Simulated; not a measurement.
**Nb2CS: densities and their changes**

Space group P6_3/mmc; the calculation finds a residual pressure of about −3 GPa at this fixed cell. The cell comes from a database of computed structures, not from a measurement.

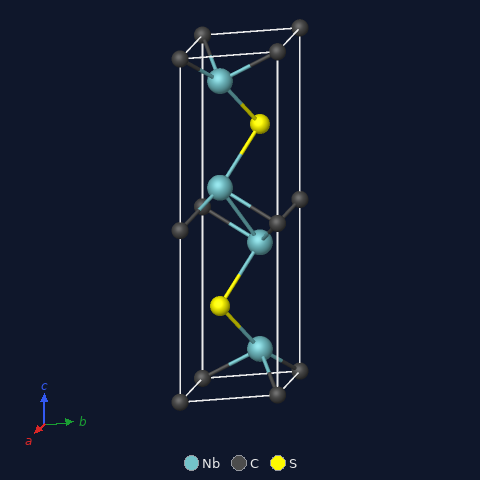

The conventional cell.

The calculation's input:

```
crystal:
  lattice:
    - [3.3435980831, 0.0, 0.0]
    - [-1.6717990416, 2.89564088, 0.0]
    - [0.0, 0.0, 11.580941]
  atoms:
    - { symbol: Nb, position: [0.66666667, 0.33333333, 0.905344] }
    - { symbol: Nb, position: [0.33333333, 0.66666667, 0.405344] }
    - { symbol: Nb, position: [0.33333333, 0.66666667, 0.094656] }
    - { symbol: Nb, position: [0.66666667, 0.33333333, 0.594656] }
    - { symbol: C, position: [0.0, 0.0, 0.0] }
    - { symbol: C, position: [0.0, 0.0, 0.5] }
    - { symbol: S, position: [0.33333333, 0.66666667, 0.75] }
    - { symbol: S, position: [0.66666667, 0.33333333, 0.25] }
basis:
  ecutwfc: 420
  fft_grid_basis: typed
kpoints:
  mp_grid: { grid: [9, 9, 4] }
hamiltonian:
  xc: pbe
  pseudopotentials: { kind: paw }
scf:
  occupations: { method: gaussian, width: 0.05 }
output:
  forces: true
  stress: true
  eigenvalues: true
  bader: true
  write_density: true
  volumetric_format: npy
  elf: true
```

Command:

```sh
dft run input.yaml --threads 2 --pin off --max-ram 4096MiB --backend cpu --events-out ev --progress --plain --runs-dir out
```

The picture shows the conventional cell (a = 3.34 Å, b = 3.34 Å, c = 11.58 Å, α = 90.00°, β = 90.00°, γ = 120.00°).

Level of theory: DFT PBE, scalar-relativistic, plane waves, PAW.

Core electrons are frozen (PAW), so the maps are meaningful between the atoms, not at the nuclei.

## 1. Bonding charge

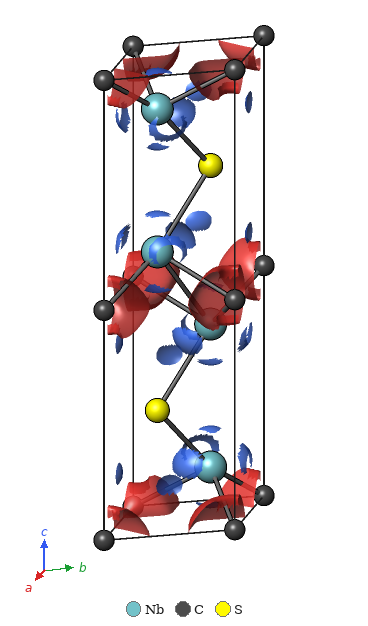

*Density of the crystal less the sum of free-atom densities: red surfaces at +0.08 and blue ones at −0.08 e/Å³, in the conventional cell seen slightly off an axis (the regions close to the nuclei are left out). Cores are masked to 1.0 Å (Nb), 0.6 Å (C) and 0.7 Å (S).*

> Describe the bonding charge.

C–Nb (2.22 Å): Δρ is +0.019 e/Å³ at the midpoint (close to a masked core, so read it with care). Nb–S (2.64 Å): Δρ is +0.03 e/Å³ at the midpoint. Nb–Nb (2.92 Å): Δρ is +0.05 e/Å³ at the midpoint. Over the whole cell, outside the masked cores, the largest gain, 0.12 e/Å³, lies 0.7 Å from a carbon nucleus, and the largest loss lies at the edge of the masked core of Nb. In all about 0.28 e an atom is rearranged against the free atoms. Bader charges: Nb +1.49, C −1.80 and S −1.18 e.

## 2. One group of states

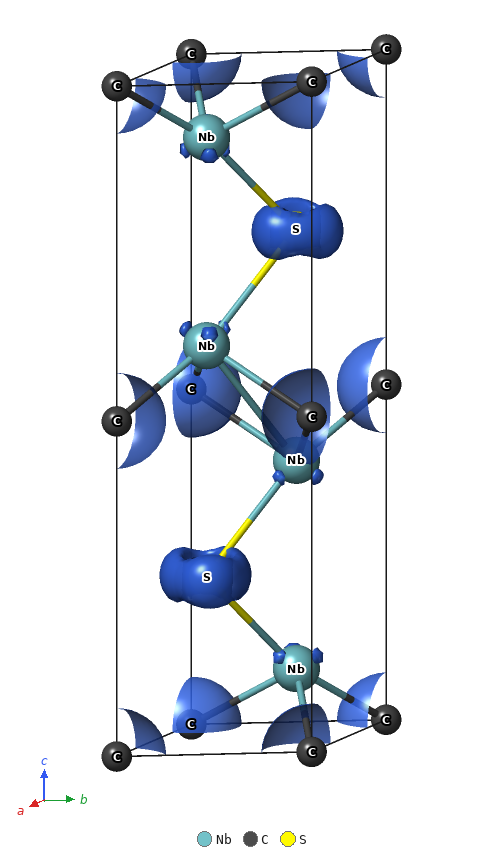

Density of the Kohn–Sham states from −5.2 to −2.6 eV about the Fermi level (the middle third of the occupied valence band), scaled to one electron a cell: blue surface at 0.02 1/Å³, in the conventional cell seen slightly off an axis.

> What is the character of these states?

Projected on a minimal set of atomic orbitals (Löwdin), they are Nb 4d (40 %), C 2p (30 %) and S 3p (25 %). In space (atomic cells sized by Bader volumes) the density divides as Nb about 40 %, C about 35 % and S about 30 %.

## 3. Moving an atom

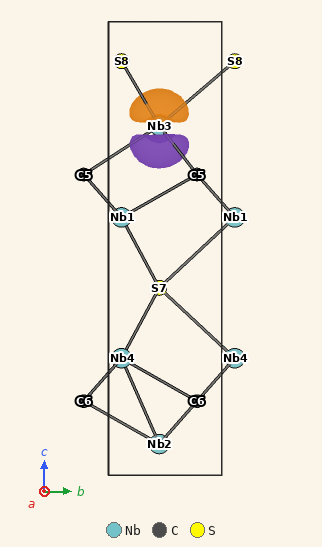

Nb2CS: one atom of the 8-atom cell (and its periodic copies) was moved a little. Density after less density before, orange at +0.4 and purple at −0.4 e/Å³, seen along the a axis; cell a = 3.34 Å, b = 3.34 Å, c = 11.58 Å, α = 90.00°, β = 90.00°, γ = 120.00°. The lobes lie largely inside the PAW sphere, where the density is a smoothed one.

> Find the displaced atom and its direction.

Nb3 moved towards the orange lobe, upwards in the picture. In the run the shift was 0.15 Å along [0 0 1] in the axes of the cell drawn.

> What restoring force does the calculation give for this move?

The force on it changes by 2.02 eV/Å along the move, against it: a stiffness of about 13 eV/Å² for this sublattice shift.

## 4. Change of volume

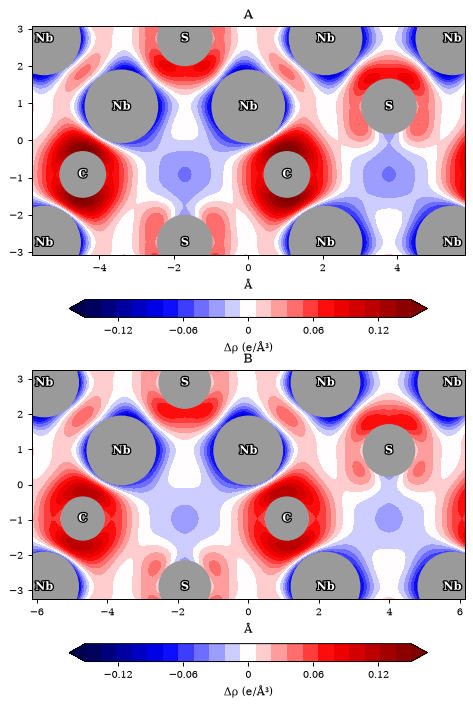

Nb2CS: deformation density on the (110) plane of the conventional cell at two volumes, with the same fractional coordinates and one colour scale. Grey discs cover the cores.

> Which panel is the larger cell, by how much, and what changes?

B is the larger cell: A has 85 % of the volume of B. From B to A, Nb–S goes from 2.64 to 2.50 Å, and Δρ at its midpoint from +0.025 to +0.028 e/Å³. The pressure is −3 GPa in B and 45 GPa in A. Bader charges in B: Nb +1.49, C −1.80 and S −1.18 e; in A: Nb +1.46, C −1.77 and S −1.16 e. The rearranged charge is 0.28 e an atom in B and 0.28 e in A. The scaled cell isn't relaxed: forces reach 2.0 eV/Å.

## 5. Putting it together

Charge passes from Nb (Pauling electronegativity 1.60, the largest loss an atom) to C (2.55, the largest gain), the direction that the scale predicts. The two pressures give a mean stiffness −ΔP/Δln V of about 296 GPa over this range, with the atoms held at their fractional positions.

Run times: 4 timed runs behind this (inputs of 8 atoms) needed 9.6 to 67 s of wall time each, on 2 threads of Arm Neoverse N1. The hosts were shared, and the program was a development build.
